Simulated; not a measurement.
# Calculations on CuAu and related structures

### Relaxation

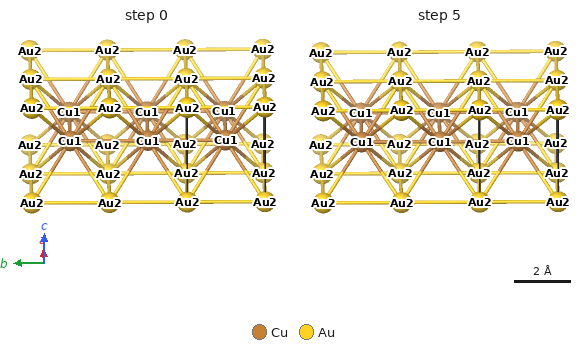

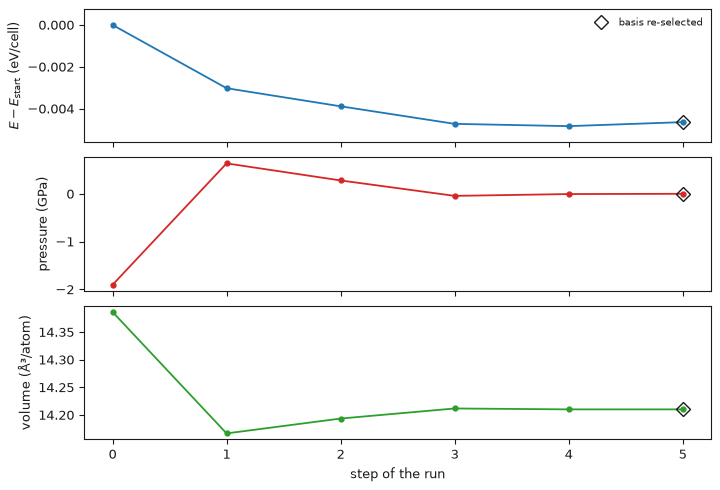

First and last geometry of a relaxation of crystalline CuAu (set up in P4/mmm), with the history of the run. A ball-and-stick model of the cell of the calculation, repeated 2 × 3 × 1 with one cell outlined, seen from a free direction.

Computed with DFT PBEsol, scalar-relativistic, plane waves, PAW. Set-up: plane-wave cutoff 420 eV; k-point mesh 16 × 16 × 12; occupations gaussian; smearing width 0.1 eV; no spin polarisation; cell and atoms relaxed; force threshold 0.005 eV/Å; at most 80 steps.

> What do the curves and the structures tell?

It converged. The atoms keep their places relative to the cell (all moves are under 0.005 Å). The volume changes by −1.2 %, with a = b 2.800 → 2.820 Å (+0.7 %), c 3.670 → 3.574 Å (−2.6 %). Near-neighbour distances that change, for instance: Cu1–Au2 2.699 → 2.678 Å, Au2–Au2 2.800 → 2.820 Å, Cu1–Cu1 2.800 → 2.820 Å. The space group stays P4/mmm (No. 123). The energy falls by 4.6 meV per cell of the calculation in 4 accepted moves (5 points after the start). All forces vanish by symmetry, so only the cell relaxes. The pressure goes from −1.90 to 0.00 GPa. At 1 point the geometry stayed and the basis and grid were re-selected for the new cell (energy shift of 0.2 meV per cell of the calculation at most each time). The run took about 70 core-seconds on a shared host.

```
step  E − E(0), meV/atom  pressure, GPa  volume, Å³/atom                      note
   0                0.00          -1.90           14.386                          
   1               -1.51           0.64           14.167                          
   2               -1.94           0.28           14.194                          
   3               -2.36          -0.04           14.212                          
   4               -2.42           0.00           14.210                          
   5               -2.32           0.00           14.210  same geometry, new basis
```

### Relaxation

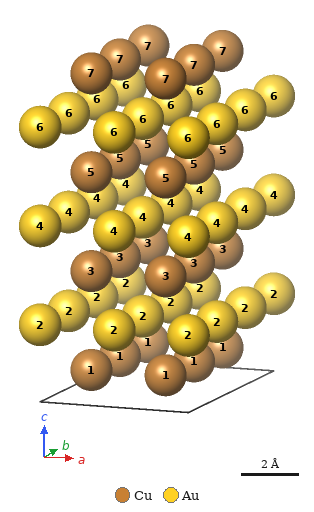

A slab of composition Cu4Au3 (cut from the P4/mmm phase), before the relaxation. A spheres-only model of the 2 × 3 repeat of the cell, outlined in the plane, without the vacuum, seen slightly off an axis.

Case: (0 0 1) slab, atoms relaxed. The slab is the (0 0 1) face of CuAu.

The calculation used an electronic-structure code, DFT PBEsol, scalar-relativistic, plane waves, PAW.

Input
```yaml
crystal:
  lattice:
    - [2.8199208674, 0.0, 0.0]
    - [0.0, 2.8199208674, 0.0]
    - [0.0, 0.0, 25.7219928365]
  atoms:
    - { symbol: Cu, position: [0.5, 0.5, 0.2915792741] }
    - { symbol: Au, position: [0.0, 0.0, 0.3610528494] }
    - { symbol: Cu, position: [0.5, 0.5, 0.4305264247] }
    - { symbol: Au, position: [0.0, 0.0, 0.5] }
    - { symbol: Cu, position: [0.5, 0.5, 0.5694735753] }
    - { symbol: Au, position: [0.0, 0.0, 0.6389471506] }
    - { symbol: Cu, position: [0.5, 0.5, 0.7084207259] }
basis:
  ecutwfc: 420
kpoints:
  mp_grid: { grid: [12, 12, 1] }
hamiltonian:
  xc: pbesol
scf:
  occupations: { method: gaussian, width: 0.1 }
output:
  forces: true
  eigenvalues: true
relax:
  adjacent_minimum: "off"
  f_tol: 0.02
  max_steps: 60
efield:
  axis: 3
  dipole_correction: true
```

What does the optimiser find from here?

The energy falls by 29.7 meV per cell of the calculation in 2 accepted moves (3 points after the start). The largest force component goes from 0.35 to 0.0034 eV/Å. 1 step only repeated the SCF at the same geometry. The largest moves relative to the structure's centre, 0.079 Å, are those of Cu1 and Cu7. Cu7 goes along the normal (−c). By element the largest moves are Cu 0.079 Å, Au 0.004 Å. The lattice vectors keep their values. Near-neighbour distances that change, for instance: Au6–Cu7 2.678 → 2.623 Å, Au2–Cu3 2.678 → 2.682 Å. The run took roughly 4 core-minutes on a shared host.

History of the run:

```tsv
step	E − E(0), meV/atom	largest force component, eV/Å	note
0	0.00	0.3470	
1	-4.10	0.0803	
2	-4.25	0.0034	
3	-4.25	0.0034	same geometry, SCF repeated
```

The end point in the same view:

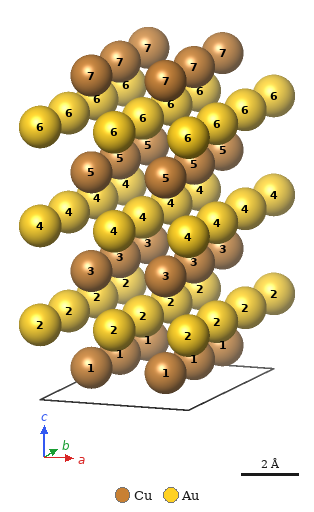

### A change

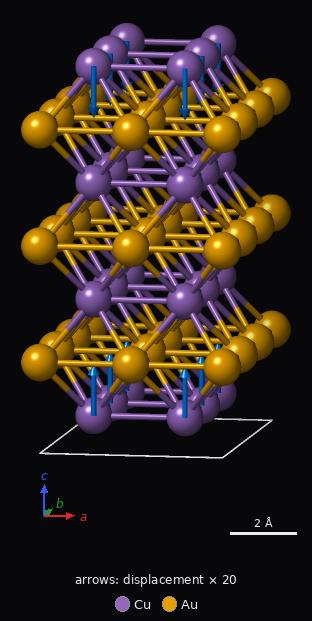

A (0 0 1) slab of CuAu as cut from the relaxed bulk. The blue arrows show how the atoms are displaced, magnified 20 times. The picture is a ball-and-stick view of the 2 × 3 repeat of the cell, outlined in the plane, without the vacuum, seen slightly off an axis.

These are results of an electronic-structure code, DFT PBEsol, scalar-relativistic, plane waves, PAW, not measurements. (plane-wave cutoff 420 eV; occupations gaussian; smearing width 0.1 eV; no spin polarisation) The k-mesh is chosen for each cell (12×12×10, 12×12×1).

Describe the change and its computed effect.

Answer. The atoms of the slab are relaxed at the bulk's in-plane cell. The slab isn't stoichiometric; relaxing it gains 0.030 J/m². The top spacing, between the Cu and Au planes, goes from 1.79 to 1.70 Å (−4.7 %), the bottom one (Cu to Au) from 1.79 to 1.70 Å (−4.7 %). The work function of the top face goes from 4.51 to 4.47 eV. The cell doesn't change. The largest moves relative to the structure's centre, 0.079 Å, are those of Cu atoms. Largest moves by element: Cu 0.079 Å, Au 0.004 Å. Some distances before and after: Au–Cu 2.678 → 2.623 to 2.682 Å.

Hardware used for the timed runs behind this: one thread of Arm Neoverse V2 (where recorded). Some machines were shared with other jobs. The program was a development build.
